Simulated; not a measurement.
Start from this file.

```yaml
crystal:
  lattice:
    - [5.08385, 0.00000, 0.00000]
    - [0.00000, 5.08385, 0.00000]
    - [0.00000, 0.00000, 5.08385]
  atoms:
    - { symbol: In, position: [0.00000, 0.00000, 0.00000] }
    - { symbol: P, position: [0.50000, 0.00000, 0.00000] }
    - { symbol: In, position: [0.00000, 0.50000, 0.50000] }
    - { symbol: P, position: [0.50000, 0.50000, 0.50000] }
    - { symbol: In, position: [0.50000, 0.00000, 0.50000] }
    - { symbol: P, position: [0.00000, 0.00000, 0.50000] }
    - { symbol: In, position: [0.50000, 0.50000, 0.00000] }
    - { symbol: P, position: [0.00000, 0.50000, 0.00000] }
```

Q: Characterise the structure given above.

A: Chemical formula InP. Symmetry: Fm-3m (No. 225), face-centred cubic lattice. Type of structure: rock salt (NaCl type). The cell holds 8 atoms (4 In, 4 P), Z = 4. Each In atom has six P in an octahedral arrangement at 2.54 Å around it. P is coordinated by six In in an octahedral arrangement at 2.54 Å. The bonds build a three-dimensional framework.

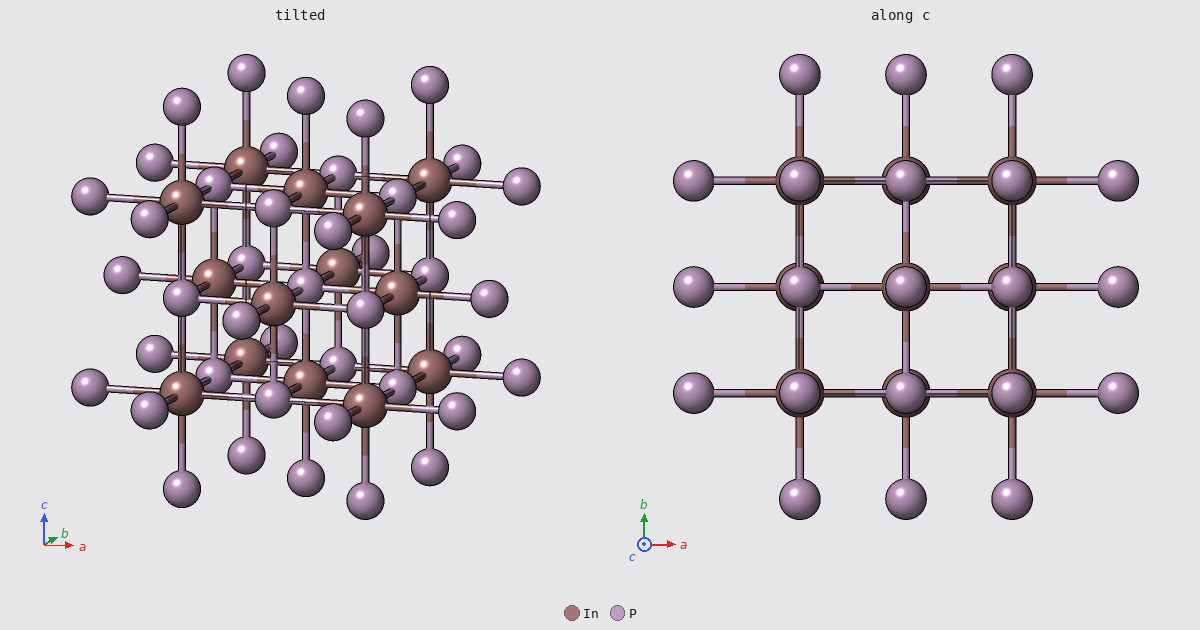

Crystal structure, ball-and-stick style, seen slightly off an axis and along the c axis. The parallelepiped is the conventional unit cell. Some neighbours outside the box are added. Colours: indium brown, phosphorus pink.

The initial geometry was a structure as deposited in the Crystallography Open Database. The cell was then strained or its atoms displaced on purpose. An electronic-structure calculation with the program was run on it.

Run time: the PBEsol phonon run behind this needed 28 s (wall time) on one thread of Arm Neoverse V2, with a peak memory of 0.62 GiB. Launch command: `dft run input.yaml --threads 1 --pin off --max-ram 3072MiB --backend cpu --events-out ev --progress --plain --runs-dir out`. The host was shared with other jobs. The program was a development build.
